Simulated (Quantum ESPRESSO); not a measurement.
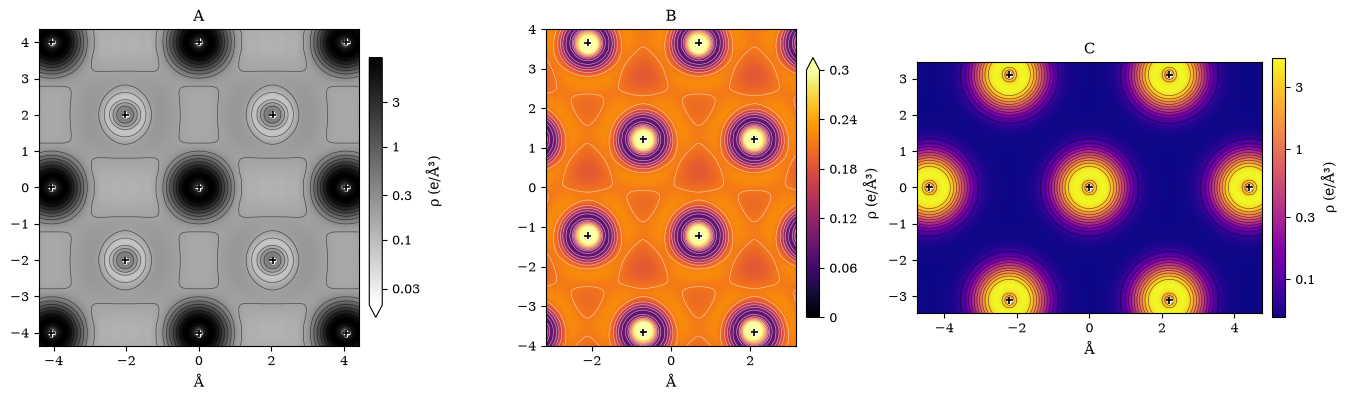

The valence charge density (pseudo) of 3 systems, each on a plane through atoms (crosses mark nuclei in the plane).

These are results of Quantum ESPRESSO 7.5, Kohn-Sham DFT of a periodic cell, PBE, SSSP 1.3 efficiency PBE, not measurements.

System 1: Ca, the (011) plane of the conventional cell. Space group I4/mmm; a cell that goes back to a database of computed crystals (as listed there, or changed since), not necessarily the ambient phase.

```cif
data_structure
_symmetry_space_group_name_H-M 'P 1'
_symmetry_Int_Tables_number 1
_cell_length_a 4.4104
_cell_length_b 4.4104
_cell_length_c 4.3922
_cell_angle_alpha 90.000
_cell_angle_beta 90.000
_cell_angle_gamma 90.000
_cell_volume 85.44
loop_
_atom_site_label
_atom_site_type_symbol
_atom_site_fract_x
_atom_site_fract_y
_atom_site_fract_z
_atom_site_occupancy
Ca1 Ca 0.00000 0.00000 0.50000 1
Ca2 Ca 0.50000 0.50000 0.00000 1
```

System 2: TiAl, the (11̄0) plane of the conventional cell. Space group P4/mmm.

System 3: Al, the (001) plane of the conventional cell. Space group P6₃/mmc; a cell that goes back to a database of computed crystals (as listed there, or changed since), not necessarily the ambient phase.

Match each panel to its system.

Answer. Panel A is system 2, TiAl: the plane holds Ti and Al. Ti–Al (2.85 Å): ρ is about 0.2 e/Å³ halfway. Panel B is system 3, Al: the plane holds Al. Al–Al (2.81 Å): ρ is about 0.21 e/Å³ halfway. Panel C is system 1, Ca: the plane holds Ca. Ca–Ca (3.81 Å): ρ is about 0.05 e/Å³ halfway.

Run times: 3 timed runs behind this (PBE single point) took 12 to 22 s of wall time each, on one thread of various Arm Neoverse and Intel Xeon processors. The hosts were shared with other jobs, which can slow a run.
